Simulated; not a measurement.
## TiSi₂: a changed input and its effect

System: TiSi₂ (Immm, 3 atoms in the cell).
Method of run A: Kohn-Sham DFT of a periodic cell, PBE, all-electron LAPW, scalar-relativistic, no spin polarisation.

The structure derives from a Materials Project entry. Text and figures count atoms from 1; the logs count them from 0 in places.

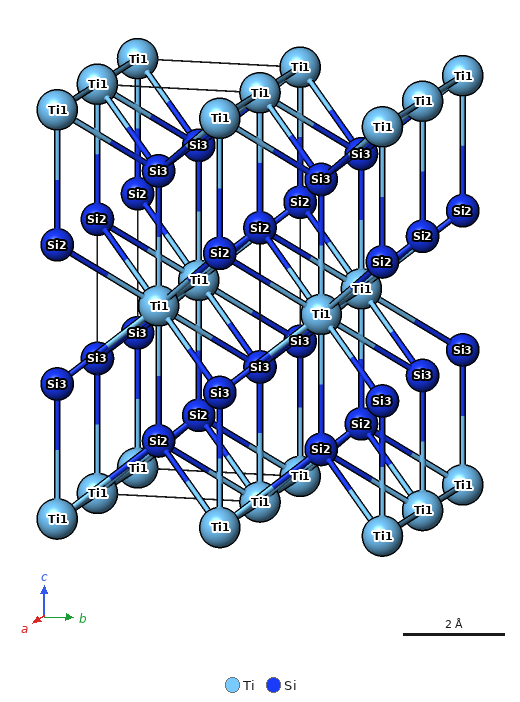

Fig. 1: The structure (ball-and-stick view of the cell 2 times as large as that of the calculation, set on its symmetry axes, repeated 2 × 2 × 1, seen slightly off an axis; atoms are numbered from 1 in the order of the input).

### Input file, run A
```yaml
crystal:
  lattice:
    - [-1.4529658841, 1.6889902715, 4.1551559811]
    - [1.4529658841, -1.6889902715, 4.1551559811]
    - [1.4529658841, 1.6889902715, -4.1551559811]
  atoms:
    - { symbol: Ti, position: [0.0, 0.0, 0.0] }
    - { symbol: Si, position: [0.670078, 0.670078, 0.0] }
    - { symbol: Si, position: [0.329922, 0.329922, 0.0] }
kpoints:
  mp_grid: { grid: [12, 12, 12] }
scf:
  occupations: { method: fermi_dirac, width: 0.05 }
hamiltonian:
  xc: pbe
  pseudopotentials: { kind: all_electron, lapw: { basis_error: 0.001 } }
output:
  forces: true
  stress: true
  eigenvalues: true
```

Launched with:
```bash
dft run input.yaml --threads 2 --pin off --max-ram 6144MiB --backend cpu --events-out ev --progress --plain --runs-dir out
```

Hardware: 2 threads of Intel Xeon @ 2.90GHz (Ice Lake), 32 GiB of memory available, shared host.

### Output, shortened to warnings, some set-up lines, iterations and results (run A)
```
Basis set: ecut = 224.17877111991788 eV, 317 PW (Γ), FFT grids on a1+a3, a2+a3, a3, exchange–correlation at level 2
Symmetry: 8 space group operations
k-points: 280 of 1728
Initial density: superposition of atomic densities (chi_scale 0.1, normalization cell, long waves kept (reshape's long-wave potential 0.00 eV rms))
[...]
SCF iter   1: F=—  HF=-39019.248521 eV  |F-HF|=—  |Δ(HF+E_count)|=         —  Δρ=2.40e-2  dr2=3.77e-1  ethr=1.05e-3  ⟨swp⟩=2.3  Hψ=42898  notcnv=0
SCF iter   2: F=—  HF=-39019.120825 eV  |F-HF|=—  |Δ(HF+E_count)|=   1.28e-1  Δρ=1.95e-2  dr2=3.92e-1  ethr=1.05e-3  ⟨swp⟩=2.1  Hψ=18507  notcnv=0
SCF iter   3: F=—  HF=-39019.062286 eV  |F-HF|=—  |Δ(HF+E_count)|=   5.85e-2  Δρ=8.52e-3  dr2=2.30e-2  ethr=6.41e-5  ⟨swp⟩=2.0  Hψ=31737  notcnv=0
SCF iter   4: F=—  HF=-39019.018583 eV  |F-HF|=—  |Δ(HF+E_count)|=   4.37e-2  Δρ=3.90e-3  dr2=1.27e-2  ethr=6.38e-5  ⟨swp⟩=2.7  Hψ=18816  notcnv=0
SCF iter   5: F=—  HF=-39019.015767 eV  |F-HF|=—  |Δ(HF+E_count)|=         —  Δρ=4.95e-4  dr2=1.63e-4  ethr=3.52e-5  ⟨swp⟩=2.6  Hψ=17663  notcnv=0
SCF iter   6: F=—  HF=-39019.015722 eV  |F-HF|=—  |Δ(HF+E_count)|=   4.53e-5  Δρ=2.32e-4  dr2=3.41e-5  ethr=4.51e-7  ⟨swp⟩=2.7  Hψ=17884  notcnv=0
SCF iter   7: F=—  HF=-39019.015716 eV  |F-HF|=—  |Δ(HF+E_count)|=   5.72e-6  Δρ=4.55e-5  dr2=8.24e-7  ethr=9.48e-8  ⟨swp⟩=2.0  Hψ=17420  notcnv=0
SCF iter   8: F=—  HF=-39019.015716 eV  |F-HF|=—  |Δ(HF+E_count)|=   3.01e-8  Δρ=1.88e-5  dr2=2.76e-7  ethr=2.29e-9  ⟨swp⟩=2.3  Hψ=17523  notcnv=0
SCF iter   9: F=-39019.015716 eV  HF=-39019.015716 eV  |F-HF|=2.02e-8  |Δ(HF+E_count)|=   5.32e-8  Δρ=4.82e-6  dr2=1.68e-8  ethr=7.67e-10  ⟨swp⟩=2.0  Hψ=17417  notcnv=0
SCF 1 converged in 9 iterations: F = -39019.015716 eV  dr2 = 1.68e-8
SCF converged after 9 iterations
Free energy (F): -39019.015716 eV
Harris-Foulkes:  -39019.015716 eV  (|F-HF|=2.02e-8)
Internal energy: -39019.005067 eV  (E = F + TS)
E sigma→0 (E₀):  -39019.010391 eV
Entropy (-TS):   -0.010649 eV (-3.550 meV/atom)
Fermi energy:    14.417980 eV
--- Per-component energies (eV) ---
  E_band       = -1454.588655
  E_kinetic    = 39291.584785
  E_xc         = -2288.739067
  E_electrostatic = -76021.850785  (all electrons and nuclei)
  E_smearing   = -0.010649  (= −TS)
  E_closure    = 0.000000  (closes the sum)
  E_atoms      = -39000.334816  (free atoms, spherical and without spin; not in F)
  Σ components = -39019.015716   (vs F -39019.015716, Δ=0.00e0)
  Basis errors (estimates in eV, not in F): energy 2.2e-4 per atom: plane waves 1.8e-4 (9.2e-5 summed), levels above the bands 1.1e-34, relativity 8.5e-9, radial functions 4.4e-5, core shells 2.1e-8; eigenvalues (radial functions only) 1.3e-6; not estimated: angular momenta, meshes, grids; target …
--- Forces (eV/Å), atoms counted from 1 ---
  atom   1  Ti     0.00000000     0.00000000     0.00000000
  atom   2  Si     0.00000000     0.00000000     0.01647979
  atom   3  Si     0.00000000     0.00000000    -0.01647979
  max |Σ_I F_I| component: 0.00e0 eV/Å
--- Stress (GPa, compression-positive) ---
        6.668042       0.000000       0.000000
        0.000000       6.586061       0.000000
        0.000000       0.000000       6.167271
  P = ⅓ Tr σ = 6.4738 GPa (64.738 kbar)
```

For run B the input was changed thus:
```diff
-    - [-1.4529658841, 1.6889902715, 4.1551559811]
-    - [1.4529658841, -1.6889902715, 4.1551559811]
-    - [1.4529658841, 1.6889902715, -4.1551559811]
+    - [-1.4428049511, 1.6771787643, 4.1260979956]
+    - [1.4428049511, -1.6771787643, 4.1260979956]
+    - [1.4428049511, 1.6771787643, -4.1260979956]
```

Predict how the results change.

With the same functional and potentials, run B lies 14.6 meV per atom higher. The pressure goes from 6.47 to 10.11 GPa. The volume per atom goes from 13.60 to 13.31 Å³. The cell is scaled evenly with the atoms at fixed fractional positions, so −ΔP/Δ ln V estimates the bulk modulus midway between the two volumes: about 170 GPa. The number of SCF iterations is the same.

### Output, shortened to warnings, some set-up lines, iterations and results (run B)
```
Basis set: ecut = 227.49281412764768 eV, 317 PW (Γ), FFT grids on a1+a3, a2+a3, a3, exchange–correlation at level 2
Symmetry: 8 space group operations
k-points: 280 of 1728
Initial density: superposition of atomic densities (chi_scale 0.1, normalization cell, long waves kept (reshape's long-wave potential 0.00 eV rms))
[...]
SCF iter   1: F=—  HF=-39019.206382 eV  |F-HF|=—  |Δ(HF+E_count)|=         —  Δρ=2.47e-2  dr2=3.93e-1  ethr=1.10e-3  ⟨swp⟩=2.3  Hψ=42876  notcnv=0
SCF iter   2: F=—  HF=-39019.074440 eV  |F-HF|=—  |Δ(HF+E_count)|=   1.32e-1  Δρ=1.96e-2  dr2=3.79e-1  ethr=1.09e-3  ⟨swp⟩=2.0  Hψ=18489  notcnv=0
SCF iter   3: F=—  HF=-39019.011294 eV  |F-HF|=—  |Δ(HF+E_count)|=   6.31e-2  Δρ=8.31e-3  dr2=2.26e-2  ethr=6.32e-5  ⟨swp⟩=2.0  Hψ=31612  notcnv=0
SCF iter   4: F=—  HF=-39018.974535 eV  |F-HF|=—  |Δ(HF+E_count)|=   3.68e-2  Δρ=3.82e-3  dr2=1.18e-2  ethr=6.29e-5  ⟨swp⟩=2.6  Hψ=18714  notcnv=0
SCF iter   5: F=—  HF=-39018.971912 eV  |F-HF|=—  |Δ(HF+E_count)|=         —  Δρ=4.40e-4  dr2=1.01e-4  ethr=3.28e-5  ⟨swp⟩=2.6  Hψ=17633  notcnv=0
SCF iter   6: F=—  HF=-39018.971872 eV  |F-HF|=—  |Δ(HF+E_count)|=   3.97e-5  Δρ=2.35e-4  dr2=3.51e-5  ethr=2.82e-7  ⟨swp⟩=2.9  Hψ=18231  notcnv=0
SCF iter   7: F=—  HF=-39018.971866 eV  |F-HF|=—  |Δ(HF+E_count)|=   6.54e-6  Δρ=4.56e-5  dr2=8.34e-7  ethr=9.74e-8  ⟨swp⟩=2.0  Hψ=17409  notcnv=0
SCF iter   8: F=—  HF=-39018.971866 eV  |F-HF|=—  |Δ(HF+E_count)|=   4.75e-8  Δρ=1.73e-5  dr2=2.13e-7  ethr=2.32e-9  ⟨swp⟩=2.2  Hψ=17463  notcnv=0
SCF iter   9: F=-39018.971866 eV  HF=-39018.971866 eV  |F-HF|=1.37e-8  |Δ(HF+E_count)|=   3.74e-8  Δρ=4.29e-6  dr2=1.20e-8  ethr=5.91e-10  ⟨swp⟩=2.0  Hψ=17408  notcnv=0
SCF 1 converged in 9 iterations: F = -39018.971866 eV  dr2 = 1.20e-8
SCF converged after 9 iterations
Free energy (F): -39018.971866 eV
Harris-Foulkes:  -39018.971866 eV  (|F-HF|=1.37e-8)
Internal energy: -39018.961494 eV  (E = F + TS)
E sigma→0 (E₀):  -39018.966680 eV
Entropy (-TS):   -0.010371 eV (-3.457 meV/atom)
Fermi energy:    14.766220 eV
--- Per-component energies (eV) ---
  E_band       = -1441.449984
  E_kinetic    = 39294.101477
  E_xc         = -2289.469237
  E_electrostatic = -76023.593734  (all electrons and nuclei)
  E_smearing   = -0.010371  (= −TS)
  E_closure    = 0.000000  (closes the sum)
  E_atoms      = -39000.334816  (free atoms, spherical and without spin; not in F)
  Σ components = -39018.971866   (vs F -39018.971866, Δ=0.00e0)
  Basis errors (estimates in eV, not in F): energy 2.2e-4 per atom: plane waves 1.8e-4 (9.3e-5 summed), levels above the bands 1.4e-35, relativity 8.9e-9, radial functions 4.3e-5, core shells 2.6e-8; eigenvalues (radial functions only) 1.4e-6; not estimated: angular momenta, meshes, grids; target …
--- Forces (eV/Å), atoms counted from 1 ---
  atom   1  Ti     0.00000000    -0.00000000    -0.00000000
  atom   2  Si     0.00000000    -0.00000000     0.03292933
  atom   3  Si     0.00000000     0.00000000    -0.03292933
  max |Σ_I F_I| component: 6.94e-18 eV/Å
--- Stress (GPa, compression-positive) ---
       10.054335       0.000000       0.000000
        0.000000      10.343355       0.000000
        0.000000       0.000000       9.936046
  P = ⅓ Tr σ = 10.1112 GPa (101.112 kbar)
```

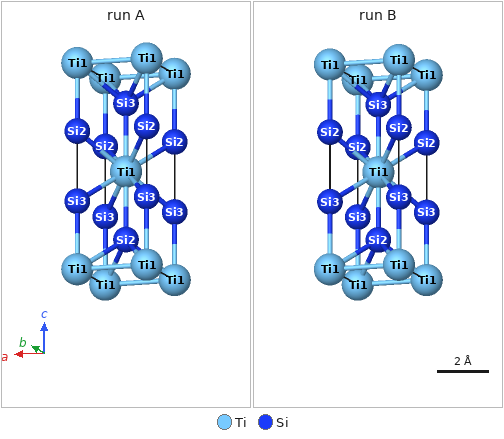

Fig. 2: The two input geometries at one scale (ball-and-stick view of the cell 2 times as large as that of the calculation, set on its symmetry axes, seen at an oblique angle). The atoms keep their places relative to the cell (all moves are under 0.005 Å). Cell: a 2.906 → 2.886 Å (−0.7 %), b 3.378 → 3.354 Å (−0.7 %), c 8.310 → 8.252 Å (−0.7 %). Volume −2.1 %. Among the contacts that change: Ti1–Ti1 2.906 → 2.886 Å, Ti1–Si2 2.742 → 2.723 Å.

### The two runs side by side

```tsv
quantity	run A	run B
outcome	converged	converged
free energy per atom (eV)	−13006.3386	−13006.3240
energy per atom, smearing taken to zero (eV)	−13006.3368	−13006.3222
gap on the mesh (eV)	0.00	0.00
pressure (GPa)	6.47	10.11
volume per atom (Å³)	13.60	13.31
largest force (eV/Å)	0.016	0.033
SCF iterations	9	9
irreducible k-points	280	280
plane waves at Γ	317	317
wall time (shared host)	32 s	35 s
```

For run A: The cell is under a pressure of 6.5 GPa at this level, so it is not at its volume of zero pressure. For run B: The cell is under a pressure of 10.1 GPa at this level, so it is not at its volume of zero pressure.
